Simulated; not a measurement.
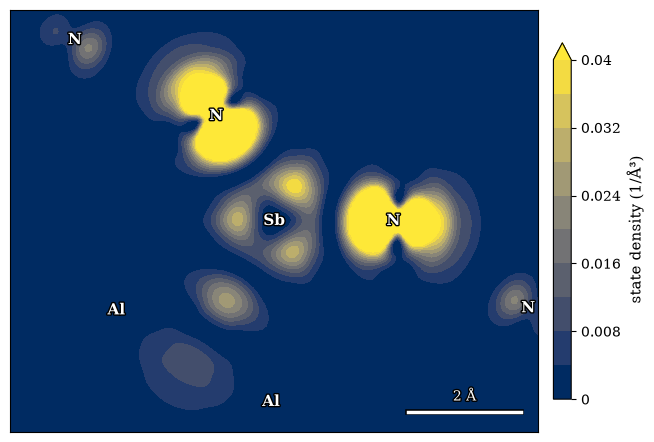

Figure. Sb on a gallium site in Al3GaN4 (64-site supercell, relaxed). Density of the Kohn–Sham states between −0.83 and −0.35 eV from the Fermi level (set midway between the highest filled and lowest empty level), scaled to one electron: a map on a plane through the defect site (centre) and two of its neighbours; periodic copies of the defect may show near the edges.

Host space group P-43m; k mesh 2×2×2, Gaussian smearing of 0.05 eV; spin-polarised. The Sb atom has relaxed 0.4 Å away from where it was put; distances are from its end position. The host cell comes from a database of computed structures, not from a measurement. Periodic copies of the defect are only 8.8 Å apart, so its states may overlap. The defect started at one place with small seeded moments; other sites and spin states weren't tried.

Theory: DFT PBE, scalar-relativistic, plane waves, PAW.

In a PAW calculation such maps are meaningful between the atoms, not at the nuclei.

**Describe this state.**

The summed density of these states is localised: about 80 % of it stands above the even share that like atoms far from the site hold, and about 70 % lies on the five atoms within 2.2 Å of the site, out of 64. The largest shares are on the Sb atom at the site (25 %) and three N atoms 2.1 Å from the site (50 % together).
- Shares are sums over atomic cells sized by the Bader volumes.
- Projected on a minimal set of atomic orbitals, a measure other than the cells, its character is N 2p (55 %), Sb 5s (10 %) and Sb 5p (10 %).
- The window holds 2 spin-orbitals, filled.
- The perfect supercell's gap on this k mesh is 3.5 eV (semilocal functionals narrow gaps, and a coarse mesh can miss the band edges).

Timing: 4 timed runs behind this (inputs of 64 atoms) needed 12 s to 8.1 min of wall time each, on 8 threads of Arm Neoverse N1. Launch command: `dft run input.yaml --threads 8 --pin off --max-ram 16384MiB --backend cpu --events-out ev --progress --plain --runs-dir out`. The machines were shared, and the program was a development build.
